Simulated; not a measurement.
**Mending a geometry relaxation on W₂B**

System: W₂B (I4/mcm, 6 atoms in the cell).
Method of run A: DFT, PBEsol, plane waves, PAW, no spin polarisation.

The structure derives from an entry of the Crystallography Open Database. The run did not end well. Text and figures count atoms from 1; the logs count them from 0 in places.

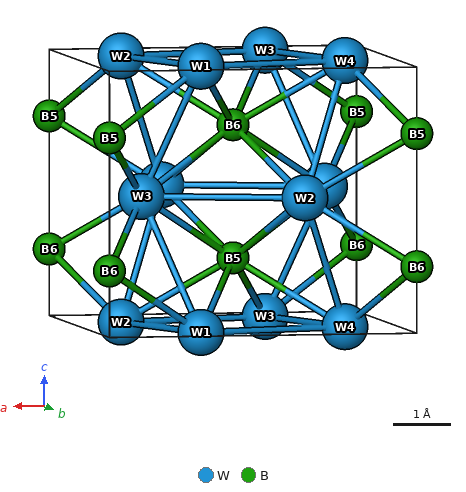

The input geometry (ball-and-stick view of the cell 2 times as large as that of the calculation, set on its symmetry axes, seen at an oblique angle; atoms are numbered from 1 in the order of the input). An atom can appear more than once, as a periodic image.

## Input, run A
```yaml
crystal:
  lattice:
    - [-2.784, 2.784, 2.372]
    - [2.784, -2.784, 2.372]
    - [2.784, 2.784, -2.372]
  atoms:
    - { symbol: W, position: [0.8308, 0.6692, 0.5] }
    - { symbol: W, position: [0.3308, 0.8308, 0.1616] }
    - { symbol: W, position: [0.1692, 0.3308, 0.5] }
    - { symbol: W, position: [0.6692, 0.1692, 0.8384] }
    - { symbol: B, position: [0.75, 0.75, 0.0] }
    - { symbol: B, position: [0.25, 0.25, 0.0] }
hamiltonian:
  xc: pbesol
  pseudopotentials: { kind: paw }
kpoints:
  mp_grid: { grid: [7, 7, 7] }
scf:
  occupations: { method: fermi_dirac, width: 0.05 }
  max_iter: 50
output:
  forces: true
  stress: true
  eigenvalues: true
relax:
  f_tol: 0.01
  max_steps: 2
  cell: { stress_tol: 0.05 }
```

Launched with:
```bash
dft run input.yaml --threads 2 --pin off --max-ram 5632MiB --backend cpu --events-out ev --progress --plain --runs-dir out
```

Hardware: 2 threads of Arm Neoverse V1, 24 GiB of memory available, shared host.

## Output, shortened to warnings, some set-up lines, iterations and results (run A)
```
Error: variable-cell relaxation did not converge after 2 steps: max|allowed force component| = 7.56e-2 eV/Å (threshold 1.0e-2), largest principal stress residual = 3.95e0 GPa on the free part of the cell (threshold 5.0e-2). Raise `relax.max_steps` over both its present limit and 2, loosen the thresholds, or start from a cell closer to the target (`relax.cell.p_target` or …
Basis set: ecut = 420 eV, 1463 PW (Γ), exchange–correlation on 64×64×64 points (8 copies of the dense FFT grid, shifted against one another)
Symmetry: 16 space group operations
k-points: 40 of 343
Initial density: superposition of atomic densities (neutral atoms: chi_scale 0, normalization atom), corrected by the library's trained network
[...]
SCF iter   1: F=—  HF=-41333.416705 eV  |F-HF|=—  |Δ(HF+E_count)|=         —  Δρ=5.83e-3  dr2=2.54e-2  ethr=1.77e-3  ⟨swp⟩=5.8  Hψ=6047  notcnv=0  defer=6
SCF iter   2: F=—  HF=-41333.412497 eV  |F-HF|=—  |Δ(HF+E_count)|=   4.21e-3  Δρ=3.25e-3  dr2=7.53e-3  ethr=4.09e-5  ⟨swp⟩=1.0  Hψ=1841  notcnv=0  defer=9
SCF iter   3: F=—  HF=-41333.410893 eV  |F-HF|=—  |Δ(HF+E_count)|=   1.60e-3  Δρ=3.11e-4  dr2=5.12e-5  ethr=1.22e-5  ⟨swp⟩=2.0  Hψ=2032  notcnv=0  defer=9
SCF iter   4: F=—  HF=-41333.410892 eV  |F-HF|=—  |Δ(HF+E_count)|=   1.09e-6  Δρ=4.81e-5  dr2=1.16e-6  ethr=8.25e-8  ⟨swp⟩=2.0  Hψ=2107  notcnv=0  defer=9
SCF iter   5: F=-41333.410892 eV  HF=-41333.410892 eV  |F-HF|=1.81e-8  |Δ(HF+E_count)|=   2.11e-7  Δρ=7.83e-6  dr2=3.83e-8  ethr=1.87e-9  ⟨swp⟩=2.0  Hψ=2060  notcnv=0  defer=9
[... 7 lines ...]
SCF iter   5: F=—  HF=-41333.407494 eV  |F-HF|=—  |Δ(HF+E_count)|=   1.78e-6  Δρ=6.11e-6  dr2=3.63e-8  ethr=1.79e-9  ⟨swp⟩=2.0  Hψ=2103  notcnv=0
SCF iter   6: F=—  HF=-41333.407494 eV  |F-HF|=—  |Δ(HF+E_count)|=   9.48e-9  Δρ=6.74e-7  dr2=1.90e-10  ethr=5.85e-11  ⟨swp⟩=2.0  Hψ=2142  notcnv=0
SCF iter   7: F=-41333.407494 eV  HF=-41333.407494 eV  |F-HF|=0.00e0  |Δ(HF+E_count)|=  4.37e-11  Δρ=1.07e-7  dr2=5.43e-12  ethr=1.00e-12  ⟨swp⟩=5.6  Hψ=5979  notcnv=0
SCF 2 converged in 7 iterations: F = -41333.407494 eV  dr2 = 5.43e-12
relax step   2: F+E_penalty+E_count = -41333.40749393 eV  Δ(F+E_penalty+E_count) = +3.398e-3 eV  max|allowed force component| = 3.302e-2 eV/Å  Δτ_max = 0.0057 Å  P = +4.741 …
Step failed. What follows is not a result of the run: it is the report of the last solve that finished, which converged after 7 SCF iterations.
Free energy (F): -41333.407494 eV
Harris-Foulkes:  -41333.407494 eV  (|F-HF|=0.00e0)
Internal energy: -41333.380202 eV  (E = F + TS)
E sigma→0 (E₀):  -41333.393848 eV
Entropy (-TS):   -0.027292 eV (-4.549 meV/atom)
Fermi energy:    22.169942 eV
--- Per-component energies (eV) ---
  E_band       = -268.335825
  E_kinetic    = 1909.598506
  E_local      = -2476.013917  (includes V_loc(G=0)·N_el)
  E_nonlocal   = 33.501340
  E_hartree    = 908.607371
  E_xc         = -1130.192938
  E_vxc        = -1037.627458  (∫ρ·V_xc dr)
  E_paw        = -33895.810081  (= ΣΔE_a)
  E_vpaw       = -515.008774  (= ΣTr[D̂ρ^β])
  E_aug_tail   = -0.000230  (compensation charges beyond the density's cutoff)
  E_ewald      = -6683.986844
  E_core_change = 0.916591  (= ΣΔE_core)
  E_smearing   = -0.027292  (= −TS)
  E_closure    = 0.000000  (closes the sum)
  Σ components = -41333.407494   (vs F -41333.407494, Δ=0.00e0)
--- Forces (eV/Å), atoms counted from 1 ---
  atom   1  W     -0.03302286     0.03302286    -0.00000000
  atom   2  W      0.03302286     0.03302286     0.00000000
  atom   3  W      0.03302286    -0.03302286    -0.00000000
  atom   4  W     -0.03302286    -0.03302286     0.00000000
  atom   5  B     -0.00000000     0.00000000     0.00000000
  atom   6  B      0.00000000     0.00000000     0.00000000
  max |Σ_I F_I| component: 2.78e-17 eV/Å
--- Stress (GPa, compression-positive) ---
        4.991273       0.000000       0.000000
        0.000000       4.991273       0.000000
        0.000000       0.000000       3.912435
  P = ⅓ Tr σ = 4.6317 GPa (46.317 kbar)
End of that report.
this run last wrote the structure of step 1 to [file]
Error: variable-cell relaxation did not converge after 2 steps: max|allowed force component| = 7.56e-2 eV/Å (threshold 1.0e-2), largest principal stress residual = 3.95e0 GPa on the free part of the cell (threshold 5.0e-2). Raise `relax.max_steps` over both its present limit and 2, loosen the …
```

**What went wrong, and how is the input to be mended?**

A setting was made wrong on purpose: too few relaxation steps (`relax.max_steps`). The optimiser stops before the forces are small. The run did not converge: “variable-cell relaxation did not converge after 2 steps: max|allowed force component| = 7.56e-2 eV/Å (threshold 1.0e-2), largest principal stress residual = 3.95e0 GPa on the free part of the cell (threshold 5.0e-2). Raise `relax.max_steps` over both its present limit and 2, loosen the thresholds, or start from a cell closer to the target (`relax.cell.p_target` or `relax.cell.sigma_target`) …” Its last values aren't those of a finished run.

A run of the same system that converges differs from this input as follows (lines with − go, lines with + come):
```diff
-  max_iter: 50
-  max_steps: 2
+  max_steps: 40
```

## Output, shortened to warnings, some set-up lines, iterations and results (run B)
```
Basis set: ecut = 420 eV, 1463 PW (Γ), exchange–correlation on 64×64×64 points (8 copies of the dense FFT grid, shifted against one another)
Symmetry: 16 space group operations
k-points: 40 of 343
Initial density: superposition of atomic densities (neutral atoms: chi_scale 0, normalization atom), corrected by the library's trained network
[...]
SCF iter   1: F=—  HF=-41333.416705 eV  |F-HF|=—  |Δ(HF+E_count)|=         —  Δρ=5.83e-3  dr2=2.54e-2  ethr=1.77e-3  ⟨swp⟩=5.8  Hψ=6047  notcnv=0  defer=6
SCF iter   2: F=—  HF=-41333.412497 eV  |F-HF|=—  |Δ(HF+E_count)|=   4.21e-3  Δρ=3.25e-3  dr2=7.53e-3  ethr=4.09e-5  ⟨swp⟩=1.0  Hψ=1841  notcnv=0  defer=9
SCF iter   3: F=—  HF=-41333.410893 eV  |F-HF|=—  |Δ(HF+E_count)|=   1.60e-3  Δρ=3.11e-4  dr2=5.12e-5  ethr=1.22e-5  ⟨swp⟩=2.0  Hψ=2032  notcnv=0  defer=9
SCF iter   4: F=—  HF=-41333.410892 eV  |F-HF|=—  |Δ(HF+E_count)|=   1.09e-6  Δρ=4.81e-5  dr2=1.16e-6  ethr=8.25e-8  ⟨swp⟩=2.0  Hψ=2107  notcnv=0  defer=9
SCF iter   5: F=-41333.410892 eV  HF=-41333.410892 eV  |F-HF|=1.81e-8  |Δ(HF+E_count)|=   2.11e-7  Δρ=7.83e-6  dr2=3.83e-8  ethr=1.87e-9  ⟨swp⟩=2.0  Hψ=2060  notcnv=0  defer=9
[... 39 lines ...]
SCF iter   5: F=-41333.420994 eV  HF=-41333.420994 eV  |F-HF|=1.46e-11  |Δ(HF+E_count)|=  1.46e-11  Δρ=9.82e-9  dr2=6.76e-14  ethr=1.00e-12  ⟨swp⟩=1.0  Hψ=1520  notcnv=0
SCF iter   6: F=-41333.420994 eV  HF=-41333.420994 eV  |F-HF|=1.46e-11  |Δ(HF+E_count)|=  1.46e-11  Δρ=1.81e-9  dr2=2.40e-15  ethr=1.00e-12  ⟨swp⟩=1.0  Hψ=1520  notcnv=0
SCF iter   7: F=-41333.420994 eV  HF=-41333.420994 eV  |F-HF|=2.91e-11  |Δ(HF+E_count)|=  1.46e-11  Δρ=4.30e-10  dr2=9.38e-17  ethr=1.00e-12  ⟨swp⟩=1.6  Hψ=3295  notcnv=0
SCF 6 converged in 7 iterations: F = -41333.420994 eV  dr2 = 9.38e-17
relax step   6: F+E_penalty+E_count = -41333.42099375 eV  Δ(F+E_penalty+E_count) = +4.731e-4 eV  max|allowed force component| = 3.087e-5 eV/Å  Δτ_max = 0.0000 Å  P = -0.005 …
basis re-selected at this cell: Δ(F+E_penalty+E_count) = +4.731e-4 eV, ΔP = -0.004 GPa vs the last step (what re-selecting the basis moved, of the pressure what is left beyond the Pulay correction that the steps carried, after the strain that the cell walked since its last selection, with what the …
SCF converged after 7 iterations
Free energy (F): -41333.420994 eV
Harris-Foulkes:  -41333.420994 eV  (|F-HF|=2.91e-11)
Internal energy: -41333.393963 eV  (E = F + TS)
E sigma→0 (E₀):  -41333.407478 eV
Entropy (-TS):   -0.027031 eV (-4.505 meV/atom)
Fermi energy:    21.843627 eV
--- Per-component energies (eV) ---
  E_band       = -287.394444
  E_kinetic    = 1905.902916
  E_local      = -2513.258123  (includes V_loc(G=0)·N_el)
  E_nonlocal   = 33.172765
  E_hartree    = 918.739877
  E_xc         = -1128.933704
  E_vxc        = -1035.998608  (∫ρ·V_xc dr)
  E_paw        = -33895.513712  (= ΣΔE_a)
  E_vpaw       = -514.692913  (= ΣTr[D̂ρ^β])
  E_aug_tail   = -0.000236  (compensation charges beyond the density's cutoff)
  E_ewald      = -6654.420337
  E_core_change = 0.916591  (= ΣΔE_core)
  E_smearing   = -0.027031  (= −TS)
  E_closure    = 0.000000  (closes the sum)
  Σ components = -41333.420994   (vs F -41333.420994, Δ=0.00e0)
--- Forces (eV/Å), atoms counted from 1 ---
  atom   1  W     -0.00003087     0.00003087    -0.00000000
  atom   2  W      0.00003087     0.00003087     0.00000000
  atom   3  W      0.00003087    -0.00003087     0.00000000
  atom   4  W     -0.00003087    -0.00003087     0.00000000
  atom   5  B      0.00000000     0.00000000     0.00000000
  atom   6  B      0.00000000     0.00000000     0.00000000
  max |Σ_I F_I| component: 4.16e-17 eV/Å
--- Stress (GPa, compression-positive) ---
       -0.007772       0.000000       0.000000
        0.000000      -0.007772       0.000000
        0.000000       0.000000       0.001285
  P = ⅓ Tr σ = -0.0048 GPa (-0.048 kbar)
--- Relaxed structure (5 steps of the walk, 4 accepted, 1 SCFs on fresh bases) ---
  F+E_penalty+E_count = -41333.42099375 eV   max|allowed force component| = 3.087e-5 eV/Å   (the final SCF, on the basis selected at the relaxed cell)
  cell:  # Å, volume = 72.8169 Å³
    - [-2.7696838232673695, 2.7696838232673695, 2.3730783358008902]
    - [2.7696838232673695, -2.7696838232673695, 2.3730783358008902]
[...]
```

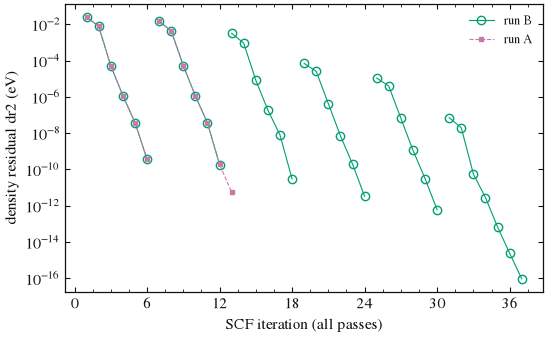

Convergence of the two runs: density residual dr2 against the SCF iteration. A break in a curve parts two SCF passes. Run B takes 37 iterations in all, and run A stops after 13.

## The two runs side by side

| quantity | run A | run B |
| --- | --- | --- |
| outcome | not converged | converged |
| free energy per atom (eV) | – | −6888.9035 |
| gap on the mesh (eV) | – | 0.00 |
| pressure (GPa) | – | 0.00 |
| volume per atom (Å³) | – | 12.14 |
| largest force (eV/Å) | – | 0.000 |
| SCF iterations | – | 37 |
| irreducible k-points | – | 40 |
| wall time (shared host) | 8.3 s | 23 s |

Notes on run B: Spin–orbit coupling is left out, which matters for W.
